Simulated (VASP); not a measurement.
## Geometry relaxation of KTaO$_{3}$ (part 2 of 2)

The same run, continued: KTaO$_{3}$ (5 atoms in the cell); Kohn-Sham DFT of a periodic cell, PBE, VASP PAW PBE potentials, soft, no spin polarisation (VASP 6.6.1); cutoff 300 eV, 4×4×4 k-mesh, Gaussian smearing of 0.03 eV. The structure derives from an entry of the Crystallography Open Database.

Geometry of the input (Å; fractional positions):
```
4.0165  -0.0000  -0.0000
-0.0000  4.0165  -0.0000
-0.0000  -0.0000  4.0165
K  0.5000  0.5000  0.5000
Ta 0.0000  0.0000  0.0000
O  0.5000  0.0000  0.0000
O  0.0000  0.5000  0.0000
O  0.0000  0.0000  0.5000
```

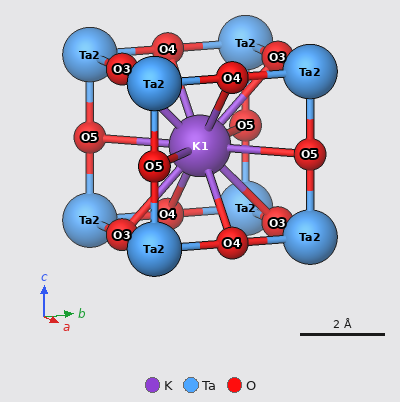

*The geometry at step 1 of the log (ball-and-stick view of the cell of the calculation, seen slightly off an axis; atoms are numbered from 1 in the order of the input).*

Parts of OUTCAR, continued
```
  FORCE on cell =-STRESS in cart. coord.  units (eV):
  Direction    XX          YY          ZZ          XY          YZ          ZX
  --------------------------------------------------------------------------------------
  -------------------------------------------------------------------------------------
  Total        0.1062168      0.1062168      0.1062168      0.0000000      0.0000000     -0.0000000
  in kB        2.6264274      2.6264274      2.6264274      0.0000000      0.0000000     -0.0000000
  external PRESSURE =       2.6264274 kB  Pullay stress =       0.0000000 kB

 VOLUME and BASIS-vectors are now :
 -----------------------------------------------------------------------------
  energy-cutoff  :      300.00
  volume of cell :       64.79
      direct lattice vectors                 reciprocal lattice vectors
     4.016485138  0.000000000  0.000000000     0.248973908  0.000000000  0.000000000
     0.000000000  4.016485138  0.000000000     0.000000000  0.248973908  0.000000000
     0.000000000  0.000000000  4.016485138     0.000000000  0.000000000  0.248973908

 POSITION                                       TOTAL-FORCE (eV/Angst)
 -----------------------------------------------------------------------------------
      2.00824      2.00824      2.00824         0.000000      0.000000      0.000000
      0.00000      0.00000      0.00000         0.000000      0.000000      0.000000
      2.00824      0.00000      0.00000         0.000000      0.000000      0.000000
      0.00000      2.00824      0.00000         0.000000      0.000000      0.000000
      0.00000      0.00000      2.00824         0.000000      0.000000      0.000000
 -----------------------------------------------------------------------------------
    total drift:                                0.000000      0.000000     -0.000000

  FREE ENERGIE OF THE ION-ELECTRON SYSTEM (eV)
  ---------------------------------------------------
  free  energy   TOTEN  =       -41.0252723223 eV

  energy  without entropy=      -41.0252723223  energy(sigma->0) =      -41.02527232

--------------------------------------- Ionic step        2  -------------------------------------------

 number of electron      38.0000017 magnetization

------------------------ aborting loop because EDIFF is reached ----------------------------------------

  FORCE on cell =-STRESS in cart. coord.  units (eV):
  Direction    XX          YY          ZZ          XY          YZ          ZX
  --------------------------------------------------------------------------------------
  -------------------------------------------------------------------------------------
  Total       -0.1547762     -0.1547762     -0.1547762      0.0000000      0.0000000     -0.0000000
  in kB       -3.8154143     -3.8154143     -3.8154143      0.0000000      0.0000000     -0.0000000
  external PRESSURE =      -3.8154143 kB  Pullay stress =       0.0000000 kB

 VOLUME and BASIS-vectors are now :
 -----------------------------------------------------------------------------
  energy-cutoff  :      300.00
  volume of cell :       64.99
      direct lattice vectors                 reciprocal lattice vectors
     4.020601377  0.000000000 -0.000000000     0.248719011 -0.000000000  0.000000000
     0.000000000  4.020601377  0.000000000    -0.000000000  0.248719011 -0.000000000
    -0.000000000  0.000000000  4.020601377     0.000000000 -0.000000000  0.248719011

 POSITION                                       TOTAL-FORCE (eV/Angst)
 -----------------------------------------------------------------------------------
      2.01030      2.01030      2.01030         0.000000     -0.000000      0.000000
      0.00000      0.00000      0.00000        -0.000000     -0.000000      0.000000
      2.01030      0.00000     -0.00000        -0.000000     -0.000000      0.000000
      0.00000      2.01030      0.00000        -0.000000     -0.000000      0.000000
     -0.00000      0.00000      2.01030        -0.000000      0.000000      0.000000
 -----------------------------------------------------------------------------------
    total drift:                                0.000000      0.000000     -0.000000

  FREE ENERGIE OF THE ION-ELECTRON SYSTEM (eV)
  ---------------------------------------------------
  free  energy   TOTEN  =       -41.0251943222 eV

  energy  without entropy=      -41.0251943222  energy(sigma->0) =      -41.02519432

--------------------------------------- Ionic step        3  -------------------------------------------

 number of electron      38.0000015 magnetization

 Free energy of the ion-electron system (eV)
  ---------------------------------------------------
  ext. energy  EPLUGINS =         0.00000000
  ---------------------------------------------------
  free energy    TOTEN  =       -41.02533745 eV

  energy without entropy =      -41.02533745  energy(sigma->0) =      -41.02533745

 E-fermi :   2.0605     XC(G=0): -10.7637     alpha+bet :-11.2982

 val. band max:        1.9222462681   @ k =   0.5000   0.5000   0.5000
 cond. band min:       4.0291500168   @ k =   0.0000   0.0000   0.0000
 fundamental gap:      2.1069037487
 Fermi energy:         2.0605191637

 k-point     1 :       0.0000    0.0000    0.0000
  band No.  band energies     occupation
      1     -32.3445      2.00000
      2     -32.3445      2.00000
      3     -32.3445      2.00000
      4     -25.4264      2.00000
      5     -15.5483      2.00000
      6     -14.8474      2.00000
      7     -14.8474      2.00000
      8      -8.9684      2.00000
      9      -8.9684      2.00000
     10      -8.9684      2.00000
     11      -0.5263      2.00000
     12      -0.5263      2.00000
     13      -0.5263      2.00000
     14       0.8944      2.00000
     15       0.8944      2.00000
     16       0.8944      2.00000
     17       1.2786      2.00000
     18       1.2786      2.00000
     19       1.2786      2.00000
     20       4.0292      0.00000
     21       4.0292      0.00000
     22       4.0292      0.00000
     23       8.3653      0.00000

 k-point     2 :       0.2500    0.0000    0.0000
  band No.  band energies     occupation
      1     -32.3848      2.00000
      2     -32.3432      2.00000
      3     -32.3432      2.00000
      4     -25.4142      2.00000
      5     -15.4445      2.00000
      6     -14.8376      2.00000
      7     -14.5149      2.00000
      8      -8.9507      2.00000
      9      -8.9507      2.00000
     10      -8.9035      2.00000
     11      -1.9524      2.00000
     12      -0.5702      2.00000
     13      -0.5702      2.00000
     14       0.1598      2.00000
     15       0.1598      2.00000
     16       0.2798      2.00000
     17       0.6686      2.00000
     18       1.1255      2.00000
     19       1.1255      2.00000
     20       4.1009      0.00000
     21       5.4769      0.00000
     22       5.4769      0.00000
     23       8.4320      0.00000

 k-point     3 :       0.5000    0.0000    0.0000
  band No.  band energies     occupation
      1     -32.4243      2.00000
      2     -32.3414      2.00000
      3     -32.3414      2.00000
      4     -25.4020      2.00000
      5     -15.4320      2.00000
      6     -14.8280      2.00000
      7     -14.0098      2.00000
      8      -8.9325      2.00000
      9      -8.9325      2.00000
     10      -8.8370      2.00000
     11      -3.4641      2.00000
     12      -0.5749      2.00000
     13      -0.5749      2.00000
     14      -0.4086      2.00000
     15      -0.4086      2.00000
     16      -0.1690      2.00000
     17       0.4597      2.00000
     18       1.0648      2.00000
     19       1.0648      2.00000
     20       4.1769      0.00000
     21       6.7734      0.00000
     22       6.7734      0.00000
     23       8.4474      0.00000

 k-point     4 :       0.2500    0.2500    0.0000
  band No.  band energies     occupation
      1     -32.3835      2.00000
      2     -32.3828      2.00000
      3     -32.3417      2.00000
      4     -25.4049      2.00000
      5     -15.2604      2.00000
      6     -14.5861      2.00000
      7     -14.4814      2.00000
      8      -8.9747      2.00000
      9      -8.9270      2.00000
     10      -8.8827      2.00000
     11      -2.0015      2.00000
     12      -1.9162      2.00000
     13      -1.2045      2.00000
     14      -0.6425      2.00000
     15      -0.1671      2.00000
     16       0.4061      2.00000
     17       0.6160      2.00000
     18       0.6289      2.00000
     19       1.2742      2.00000
     20       5.4467      0.00000
     21       5.5922      0.00000
     22       6.2451      0.00000
     23       8.9959      0.00000

 k-point     5 :       0.5000    0.2500    0.0000
  band No.  band energies     occupation
      1     -32.4226      2.00000
      2     -32.3813      2.00000
      3     -32.3400      2.00000
      4     -25.3955      2.00000
      5     -15.1975      2.00000
      6     -14.5445      2.00000
      7     -14.0386      2.00000
      8      -8.9517      2.00000
      9      -8.9056      2.00000
     10      -8.9029      2.00000
     11      -3.4729      2.00000
     12      -1.9127      2.00000
     13      -1.8948      2.00000
     14      -0.7067      2.00000
     15      -0.5780      2.00000
     16       0.3331      2.00000
     17       0.4591      2.00000
     18       0.5601      2.00000
     19       1.4021      2.00000
     20       5.5666      0.00000
     21       6.7910      0.00000
     22       7.2713      0.00000
     23       9.1545      0.00000

 [... the levels of 4 k-points are left out ...]

 k-point    10 :       0.5000    0.5000    0.5000
  band No.  band energies     occupation
      1     -32.4164      2.00000
      2     -32.4164      2.00000
      3     -32.4164      2.00000
      4     -25.3750      2.00000
      5     -13.9843      2.00000
      6     -13.9843      2.00000
      7     -13.9843      2.00000
      8      -9.2032      2.00000
      9      -9.2032      2.00000
     10      -9.2032      2.00000
     11      -3.5859      2.00000
     12      -3.3899      2.00000
     13      -3.3899      2.00000
     14      -1.9201      2.00000
     15      -1.9201      2.00000
     16      -1.9201      2.00000
     17       1.9222      2.00000
     18       1.9222      2.00000
     19       1.9222      2.00000
     20       8.1714      0.00000
     21       8.1714      0.00000
     22       8.1714      0.00000
     23      10.7695      0.00000

------------------------ aborting loop because EDIFF is reached ----------------------------------------

  FORCE on cell =-STRESS in cart. coord.  units (eV):
  Direction    XX          YY          ZZ          XY          YZ          ZX
  --------------------------------------------------------------------------------------
  -------------------------------------------------------------------------------------
  Total        0.0018109      0.0018109      0.0018109      0.0000000      0.0000000     -0.0000000
  in kB        0.0447241      0.0447241      0.0447241      0.0000000      0.0000000     -0.0000000
  external PRESSURE =       0.0447241 kB  Pullay stress =       0.0000000 kB

 VOLUME and BASIS-vectors are now :
 -----------------------------------------------------------------------------
  energy-cutoff  :      300.00
  volume of cell :       64.87
      direct lattice vectors                 reciprocal lattice vectors
     4.018135551  0.000000000 -0.000000000     0.248871644 -0.000000000  0.000000000
     0.000000000  4.018135551  0.000000000    -0.000000000  0.248871644 -0.000000000
    -0.000000000  0.000000000  4.018135551     0.000000000 -0.000000000  0.248871644

 POSITION                                       TOTAL-FORCE (eV/Angst)
 -----------------------------------------------------------------------------------
      2.00907      2.00907      2.00907         0.000000      0.000000      0.000000
      0.00000      0.00000      0.00000        -0.000000     -0.000000      0.000000
      2.00907      0.00000     -0.00000        -0.000000     -0.000000      0.000000
      0.00000      2.00907      0.00000        -0.000000     -0.000000      0.000000
     -0.00000      0.00000      2.00907        -0.000000      0.000000      0.000000
 -----------------------------------------------------------------------------------
    total drift:                                0.000000      0.000000     -0.000000

  FREE ENERGIE OF THE ION-ELECTRON SYSTEM (eV)
  ---------------------------------------------------
  free  energy   TOTEN  =       -41.0253374498 eV

  energy  without entropy=      -41.0253374498  energy(sigma->0) =      -41.02533745

 reached required accuracy - stopping structural energy minimisation
```

CONTCAR
```
KTaO3
   1.00000000000000
     4.0181355509127847    0.0000000000000000   -0.0000000000000000
     0.0000000000000000    4.0181355509127847    0.0000000000000000
    -0.0000000000000000    0.0000000000000000    4.0181355509127847
  K               Ta              O
     1     1     3
Direct
     0.5000000000000000    0.5000000000000000    0.5000000000000000
     0.0000000000000000    0.0000000000000000    0.0000000000000000
     0.5000000000000000    0.0000000000000000    0.0000000000000000
     0.0000000000000000    0.5000000000000000    0.0000000000000000
     0.0000000000000000    0.0000000000000000    0.5000000000000000

  0.00000000E+00  0.00000000E+00  0.00000000E+00
  0.00000000E+00  0.00000000E+00  0.00000000E+00
  0.00000000E+00  0.00000000E+00  0.00000000E+00
  0.00000000E+00  0.00000000E+00  0.00000000E+00
  0.00000000E+00  0.00000000E+00  0.00000000E+00
```

Trajectory as extended XYZ (Å, eV, eV/Å), 3 frames, from step=0 to step=2
```
5
Lattice="4.0165 0.0000 0.0000 0.0000 4.0165 0.0000 0.0000 0.0000 4.0165" Properties=species:S:1:pos:R:3:forces:R:3 step=0 energy=-41.02527
K     2.0082    2.0082    2.0082    0.0000   0.0000   0.0000
Ta    0.0000    0.0000    0.0000    0.0000   0.0000   0.0000
O     2.0082    0.0000    0.0000    0.0000   0.0000   0.0000
O     0.0000    2.0082    0.0000    0.0000   0.0000   0.0000
O     0.0000    0.0000    2.0082    0.0000   0.0000   0.0000
5
Lattice="4.0206 0.0000 -0.0000 0.0000 4.0206 0.0000 -0.0000 0.0000 4.0206" Properties=species:S:1:pos:R:3:forces:R:3 step=1 energy=-41.02519
K     2.0103    2.0103    2.0103    0.0000   0.0000   0.0000
Ta    0.0000    0.0000    0.0000    0.0000   0.0000   0.0000
O     2.0103    0.0000    0.0000    0.0000   0.0000   0.0000
O     0.0000    2.0103    0.0000    0.0000   0.0000   0.0000
O     0.0000    0.0000    2.0103    0.0000   0.0000   0.0000
5
Lattice="4.0181 0.0000 -0.0000 0.0000 4.0181 0.0000 -0.0000 0.0000 4.0181" Properties=species:S:1:pos:R:3:forces:R:3 step=2 energy=-41.02534
K     2.0091    2.0091    2.0091    0.0000   0.0000   0.0000
Ta    0.0000    0.0000    0.0000    0.0000   0.0000   0.0000
O     2.0091    0.0000    0.0000    0.0000   0.0000   0.0000
O     0.0000    2.0091    0.0000    0.0000   0.0000   0.0000
O     0.0000    0.0000    2.0091    0.0000   0.0000   0.0000
```

Key numbers

```json
{"quantity": "outcome", "value": "converged"}
{"quantity": "space group (tolerance 0.01 Å)", "value": "Pm-3m (221)"}
{"quantity": "electrons treated", "value": "38"}
{"quantity": "free energy", "value": "−41.0253 eV"}
{"quantity": "Fermi energy", "value": "2.061 eV"}
{"quantity": "gap on the k-point mesh", "value": "2.11 eV"}
{"quantity": "pressure", "value": "0.00 GPa"}
{"quantity": "final volume", "value": "64.87 Å³"}
{"quantity": "largest force (length of the vector) at the end", "value": "under 0.001 eV/Å"}
{"quantity": "final cell", "value": "a = 4.018 Å, b = 4.018 Å, c = 4.018 Å, α = 90.00°, β = 90.00°, γ = 90.00°"}
{"quantity": "hardware", "value": "1 thread of AMD EPYC (Zen 3), 64 GiB of memory available, shared host"}
{"quantity": "wall time", "value": "24 s"}
{"quantity": "peak memory", "value": "0.11 GiB"}
```

Spin–orbit coupling is left out, which matters for Ta.
